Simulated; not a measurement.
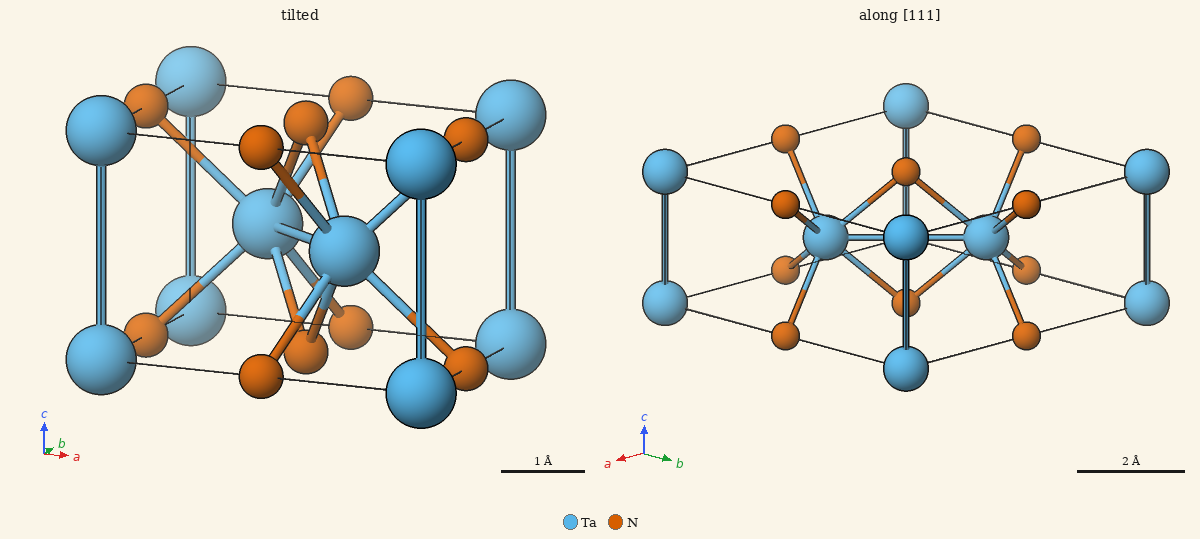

A ball-and-stick rendering, viewed slightly off an axis and along [111]. Lines trace the edges of the conventional unit cell.

What structure is drawn here?

- The formula is TaN.
- The atoms follow space group P6/mmm (No. 191); the Bravais lattice is primitive hexagonal.
- In the cell are 3 Ta, 3 N, which makes 3 formula units.

The initial geometry was a structure as deposited in the Crystallography Open Database. The cell was then strained or its atoms displaced on purpose. It went into a calculation with the program.

At this level of theory the cell isn't at rest (compressed, at 19 GPa), so its distances can differ from those at equilibrium, the more so the softer the solid.

Cost: the PBEsol single point behind this (6 atoms in its input) needed 19 s of wall time on 2 threads of Intel Xeon at 2.5 GHz (Skylake/Cascade Lake), with a peak memory of 0.55 GiB. The host was shared, and the program was a development build.
